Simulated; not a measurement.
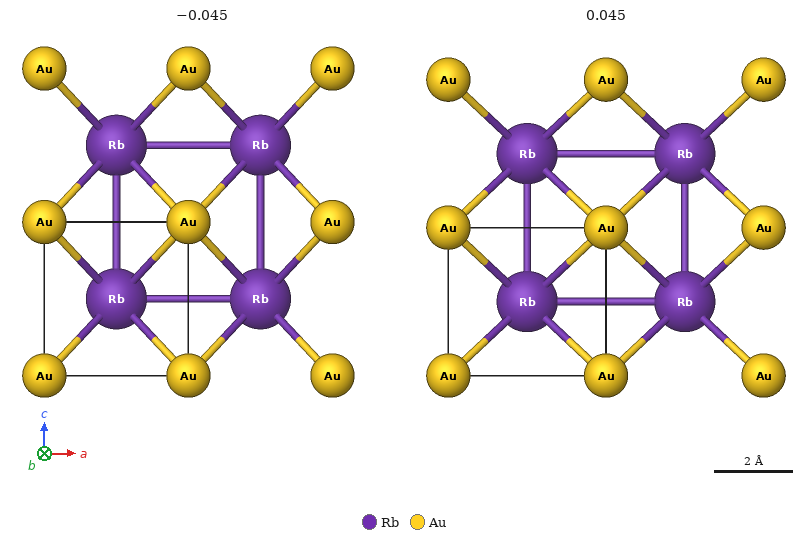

A crystal of RbAu (set up in Pm-3m), under uniaxial strain along a (b, c relaxed, atoms fixed by symmetry), with energies (extrapolated to zero smearing) counted from the relaxed crystal, which is the row at zero. The picture shows the first and the last member. Style: ball-and-stick. Shown: the cell of the calculation, repeated 2 × 1 × 2 with one cell outlined, along the b axis.

Computed with an electronic-structure code: DFT LDA, scalar-relativistic, plane waves, PAW. Set-up: plane-wave cutoff 420 eV; k-point mesh 14 × 14 × 14; occupations gaussian; smearing width 0.1 eV; no spin polarisation; force threshold 0.008 eV/Å.

```tsv
strain	energy (meV/atom)	a (Å)	b (Å)
−0.045	2.22	3.727	3.972
−0.03	1.00	3.785	3.949
−0.015	0.25	3.844	3.925
0.0	0.00	3.902	3.902
0.015	?	?	?
0.03	1.08	4.019	3.853
0.045	2.46	4.078	3.828
```

**One row is withheld. What does the calculation give there?**

A parabola through three neighbouring rows (−0.015, 0.0, 0.03) gives, with Lagrange weights, (−0.3333)(0.25) + (1.0000)(0.00) + (0.3333)(1.08) = 0.28 meV/atom. The calculation gives 0.27 meV/atom (a = 3.961 Å, b = 3.877 Å). The estimate is 0.01 meV/atom too high. From the first member to the last: Rb–Rb 3.727 → 4.078 Å, Rb–Rb 3.972 → 3.828 Å, Au–Rb 3.371 → 3.389 Å.

The whole series:

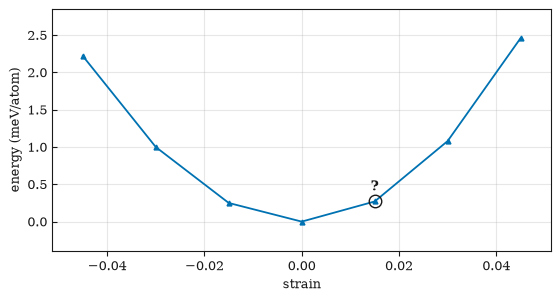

Each member starts from this one structure; whether another phase lies lower wasn't checked.

Wall-clock times with 2 atoms in the input, where recorded: LDA single point, 6.8 s; LDA cell relaxation (6 runs), 65 to 73 s each. They ran on one thread of Arm Neoverse V1. Launch command: `dft run input.yaml --threads 1 --pin off --max-ram 2560MiB --backend cpu --events-out ev --progress --plain --runs-dir out`. Each time covers all that its run computed. The hosts were shared, so the times are rough. The program was a development build.
